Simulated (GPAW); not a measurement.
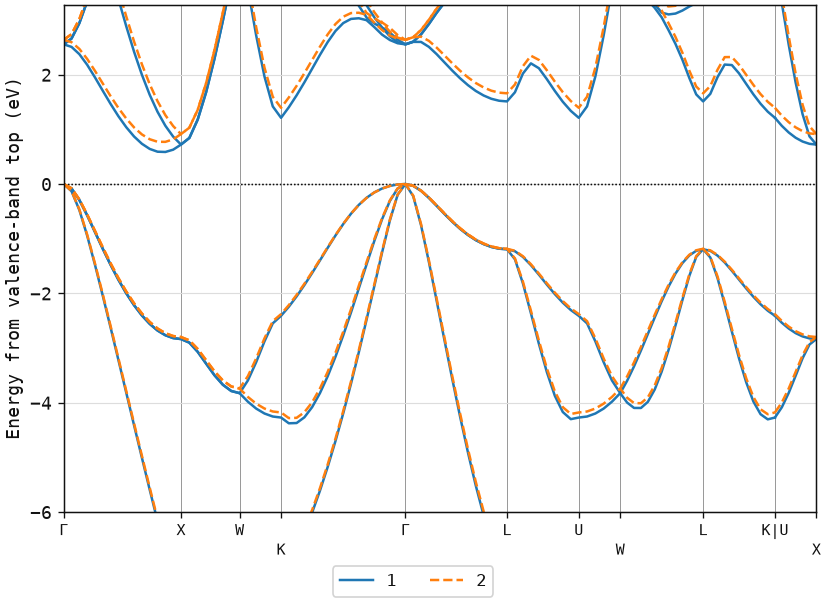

Band structures of diamond-type Si, space group Fd-3m (No. 227), 2 atoms in the primitive cell (cubic a = 5.444 Å), by two methods on the same cell. Each is counted from its own valence-band top.

**Which curve is which? The methods: PBE, BEEF-vdW.**

1 is PBE; 2 is BEEF-vdW. PBE gives a gap of 0.59 eV along the path and BEEF-vdW gives a gap of 0.77 eV along the path.

Settings. PBE: GPAW PAW data sets (gpaw-data 1.2.1), no spin polarisation, no spin-orbit coupling, 8×8×8 k mesh, Fermi-Dirac smearing of 0.05 eV (GPAW 26.7.0). BEEF-vdW: GPAW PAW data sets (gpaw-data 1.2.1), no spin polarisation, no spin-orbit coupling, 8×8×8 k mesh, 600 eV cutoff, Fermi-Dirac smearing of 0.05 eV (GPAW 26.7.0).

LDA, GGA and most meta-GGA functionals understate gaps. BEEF-vdW: the PAW data sets were made with another functional.

Time and hardware: of two timed runs behind this (inputs of 2 atoms), the shorter needed 20 s of wall time and the longer 61 s, on one thread of Intel Xeon Platinum 8375C (Ice Lake) or Intel Xeon Platinum 8488C (Sapphire Rapids). The hosts were shared with other jobs, which can slow a run.
